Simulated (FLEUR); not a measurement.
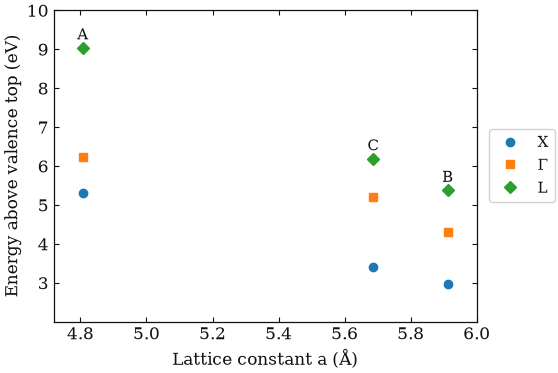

Lowest conduction level at each named k point, counted from the valence-band top at Γ, for three rocksalt crystals against the lattice constant, each in its database cell. All by FLEUR with HSE06, without spin-orbit coupling, no moments; potentials: all-electron.

> Which letter is which compound? They are CaS, CaSe and CaO.

A is CaO; B is CaSe; C is CaS.

> How does the value at Γ change from O to Se?

CaO 6.23, CaS 5.22 and CaSe 4.31 eV: it falls at each step to the heavier element.

> With the valence top at Γ, which of these have their lowest conduction level there too?

Not one of them; CaO has it at X, CaS has it at X and CaSe has it at X.

| compound | a (Å) | k mesh | X (eV) | Γ (eV) | L (eV) |
| --- | --- | --- | --- | --- | --- |
| CaO | 4.807 | 6×6×6 | 5.31 | 6.23 | 9.04 |
| CaS | 5.686 | 4×4×4 | 3.40 | 5.22 | 6.19 |
| CaSe | 5.912 | 4×4×4 | 2.97 | 4.31 | 5.38 |

Core states are solved in the semilocal potential. CaS and CaSe: the k mesh is coarse, so the values aren't converged, least of all with exact exchange. CaO: the cell is a database's computed one. CaSe: spin-orbit coupling is left out, which matters for Se. The cells aren't all at rest for this functional, so they lie at different pressures.

Cost: 3 timed runs behind this (HSE06 single point; inputs of 2 atoms) took 4.1 to 12 min of wall time each, on 2 threads of AMD EPYC 7R13 (Zen 3) or Intel Xeon Platinum 8375C (Ice Lake). Launch command: `inpgen -f crystal.txt -profile fastHighL; OMP_NUM_THREADS=2 fleur -warn_only`. The hosts were shared with other jobs, which can slow a run.
